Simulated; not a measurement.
Zn25O23: several calculations on one system

Part 1: Relaxation

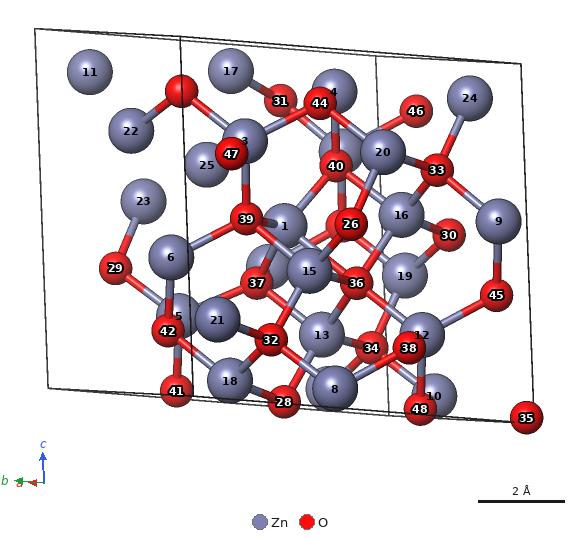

This is the input geometry for a relaxation of a defect cell of composition Zn$_{25}$O$_{23}$ (cell charge −1). A ball-and-stick model of the cell of the calculation (origin shifted), seen from a free direction.

Case: Zn on a O site (b), charge -1, atoms relaxed at the host's cell.

Method: DFT PBE, scalar-relativistic, plane waves, PAW.

Set-up: plane-wave cutoff 420 eV; k-point mesh 2 × 2 × 2; occupations gaussian; smearing width 0.01 eV; mesh shifted by (0.5, 0.5, 0.5); collinear spin; atoms relaxed in a fixed cell; force threshold 0.025 eV/Å; at most 45 steps.

```
CELL_PARAMETERS angstrom
-3.27939 5.68007 5.29323
-3.27939 -5.68007 5.29323
6.55878 0.00000 5.29323
ATOMIC_POSITIONS crystal
Zn 0.27908 0.61242 0.44575
Zn 0.66385 0.49848 0.33280
Zn 0.00688 0.83562 0.67058
Zn 0.16514 0.49947 0.83051
Zn 0.50229 0.83725 0.17355
Zn 0.16613 0.99718 0.33181
Zn 0.50392 0.34021 0.66896
Zn 0.83900 0.66862 0.99959
Zn 0.83293 0.17233 0.50196
Zn 0.33529 0.16626 0.00567
Zn 0.66886 0.00220 0.83553
Zn 0.00334 0.33668 0.17001
Zn 0.33539 0.49034 0.15211
Zn 0.67367 0.33232 0.00589
Zn 0.98544 0.66872 0.32368
Zn 0.15701 0.31877 0.50206
Zn 0.51095 0.65423 0.86842
Zn 0.17051 0.83588 0.00156
Zn 0.50254 0.16823 0.33718
Zn 0.83490 0.50385 0.66921
Zn 0.83922 0.00701 0.16566
Zn 0.32090 0.03509 0.67762
Zn 0.70175 0.84428 0.48756
Zn 0.99899 0.17255 0.84034
Zn 0.43444 0.76777 0.60110
O 0.78937 0.62460 0.46075
O 0.12688 0.96535 0.79680
O 0.29126 0.62742 0.95604
O 0.63201 0.96347 0.29355
O 0.29409 0.12270 0.45793
O 0.63014 0.46022 0.79868
O 0.96133 0.79921 0.12255
O 0.95589 0.29466 0.63255
O 0.46588 0.28922 0.12800
O 0.79431 0.12764 0.96098
O 0.13451 0.46784 0.30118
O 0.45935 0.62309 0.28274
O 0.79790 0.46358 0.12922
O 0.11608 0.79268 0.45642
O 0.28976 0.44941 0.62602
O 0.63095 0.79758 0.96633
O 0.29632 0.95899 0.12834
O 0.62566 0.29500 0.46298
O 0.96167 0.62965 0.79233
O 0.96255 0.13123 0.29691
O 0.46425 0.13300 0.79762
O 0.79966 0.96428 0.63091
O 0.13024 0.29589 0.96456
```

What does the optimiser find from here?

Answer. The largest move is that of Zn1, 0.45 Å along [1 1 1]. Largest moves by element: Zn 0.45 Å, O 0.18 Å. The lattice vectors keep their values. Some distances before and after: Zn1–O36 2.296 → 2.926 Å, Zn1–Zn25 2.467 → 2.336 Å, Zn12–O36 2.083 → 2.012 Å, Zn13–O37 2.051 → 1.982 Å. Among the angles between lasting bonds that change: Zn1–O37–Zn13 86.7° → 99.1°, Zn1–O37–Zn5 117.8° → 108.1°, O36–Zn15–O39 100.1° → 108.4°. The energy falls by 0.237 eV per cell of the calculation in 8 accepted moves (9 points after the start). The largest force component goes from 0.53 to 0.025 eV/Å. The line search rejected the trial step at point 3 of the run, counted from 0. Cost: 11 min on 4 threads of Arm Neoverse V1 (shared host), peak memory 3.1 GiB.

After the run, drawn alike:

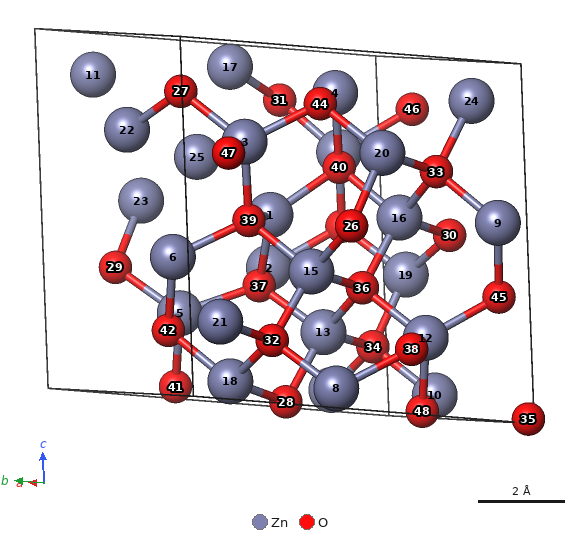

Limits of the set-up: the k-point mesh may be coarse for a cell with partly filled bands; the periodic images lie only 8.4 Å apart, so the values are limited by the cell's size; the cell is charged, on a uniform background, and energies carry no finite-size correction.

Part 2: Relaxation

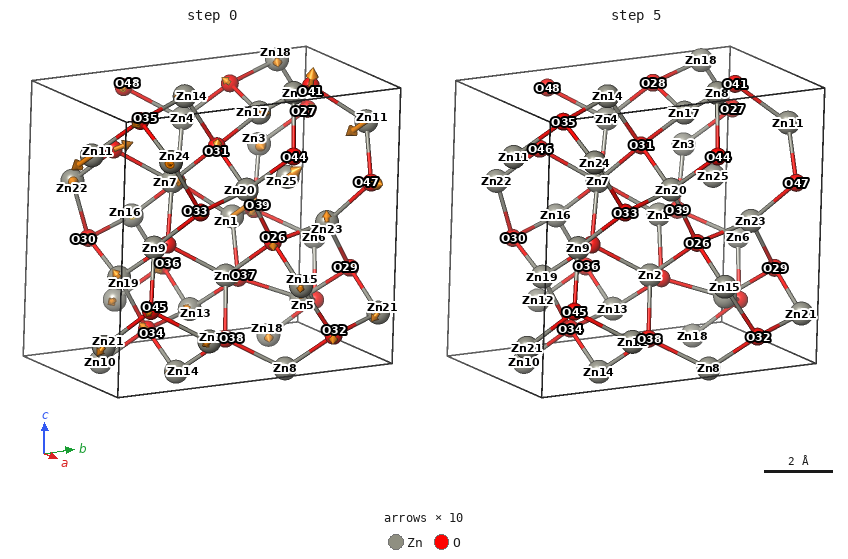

The structure of a defect cell of composition Zn25O23 (cell charge −2) before (left) and after (right) a relaxation, at one scale. The orange arrows give the displacements, magnified 10 times.

Style: ball-and-stick. Shown: the cell of the calculation, slightly off an axis.

Case: Zn on a O site (b), charge -2, atoms relaxed at the host's cell.

These are results of an electronic-structure code, DFT PBE, scalar-relativistic, plane waves, PAW, not measurements. Set-up: plane-wave cutoff 420 eV; k-point mesh 2 × 2 × 2; occupations gaussian; smearing width 0.01 eV; mesh shifted by (0.5, 0.5, 0.5); no spin polarisation; atoms relaxed in a fixed cell; force threshold 0.025 eV/Å; at most 45 steps.

Q: What changed between the two?

A: The largest move is that of a Zn atom, 0.11 Å along [1 1 1]. By element the largest moves are Zn 0.11 Å, O 0.06 Å. The lattice vectors keep their values. Among the contacts that change: O–Zn 2.037 → 2.087 Å, Zn–Zn 2.336 → 2.291 Å, Zn–Zn 2.428 → 2.384 Å, O–Zn 2.004 → 2.035 Å. Bond angles that change, for instance: Zn–O–Zn 109.1° → 102.9°, O–Zn–O 101.5° → 97.5°, Zn–O–Zn 108.1° → 104.5°. After 5 geometry steps the energy has fallen by 0.113 eV per cell of the calculation. The largest force component goes from 0.46 to 0.021 eV/Å.

Limits of the set-up: the k-point mesh may be coarse for a cell with partly filled bands; the periodic images lie only 8.4 Å apart, so the values are limited by the cell's size; the cell is charged, on a uniform background, and energies carry no finite-size correction.

Part 3: Defect

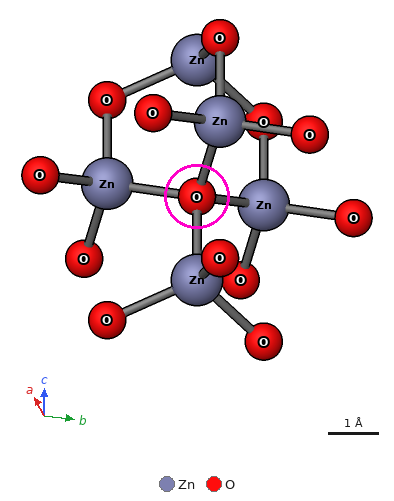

Perfect ZnO. A ball-and-stick model of the atoms within 3.8 Å of one point, seen from a free direction.

Level of theory: DFT PBE, scalar-relativistic, plane waves, PAW. Set-up: plane-wave cutoff 420 eV; k-point mesh 2 × 2 × 2; occupations gaussian; smearing width 0.01 eV; mesh shifted by (0.5, 0.5, 0.5); no spin polarisation. The cell is small and the k-mesh coarse, so the numbers are rough. A uniform background neutralises the charged cell. The axes drawn are those of the host's conventional cell.

An oxygen atom is replaced by zinc at the ringed place, in charge state −2. The supercell has 48 sites, and the atoms are relaxed at the host's cell.

**How do the neighbours respond?**

In the host the O atom has 4 Zn at 2.00 to 2.01 Å; the Zn atom ends with 4 Zn at 2.29 to 2.38 Å. Of the host's atoms, a zinc atom moves furthest from its site, by 0.42 Å.

The relaxed defect, seen from the same direction:

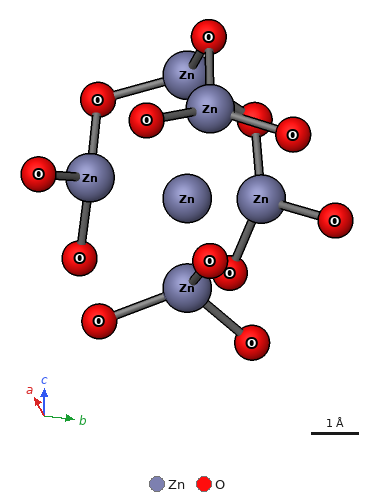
